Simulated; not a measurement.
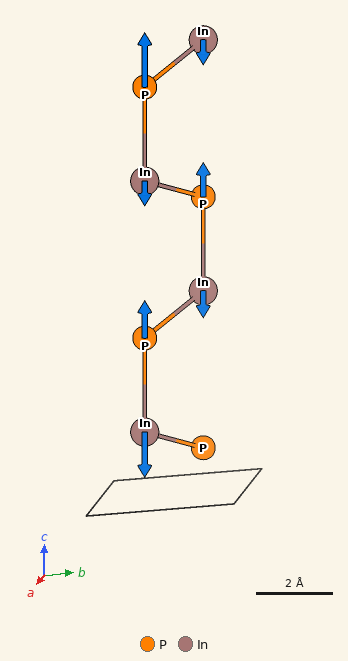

A (0 0 1) slab of InP as cut from the relaxed bulk. The blue arrows show how the atoms are displaced, magnified 20 times. The picture is a ball-and-stick view of the cell of the calculation, outlined in the plane, without the vacuum, seen slightly off an axis.

Computed with DFT r2SCAN, scalar-relativistic, plane waves, PAW. (plane-wave cutoff 500 eV; occupations gaussian; no spin polarisation) The k-mesh is chosen for each cell (6×6×4, 9×9×1). Smearing widths differ between the runs.

Question: What was done to the structure, and with what result?

Answer: The atoms of the slab are relaxed at the bulk's in-plane cell. The surface energy (mean of the two faces) falls from 1.37 to 1.33 J/m². The top spacing, between the In and P planes, goes from 0.86 to 0.75 Å (−12.9 %), the bottom one (P to In) from 0.86 to 0.80 Å (−6.8 %). The lattice vectors keep their values. The atom that moves furthest relative to the layer's centre is a P atom (0.075 Å along the normal (+c)). Largest moves by element: P 0.075 Å, In 0.063 Å. Near-neighbour distances before and after: In–P 2.558 → 2.521 to 2.678 Å.

Wall times with 8 atoms in the input, where recorded: r2SCAN single point, 2.9 min; r2SCAN relaxation, 10 min. They ran on one thread of Intel Xeon at 2.5 GHz (Skylake/Cascade Lake). This isn't a like-for-like benchmark. The hosts were shared, so the times are rough. The program was a development build.
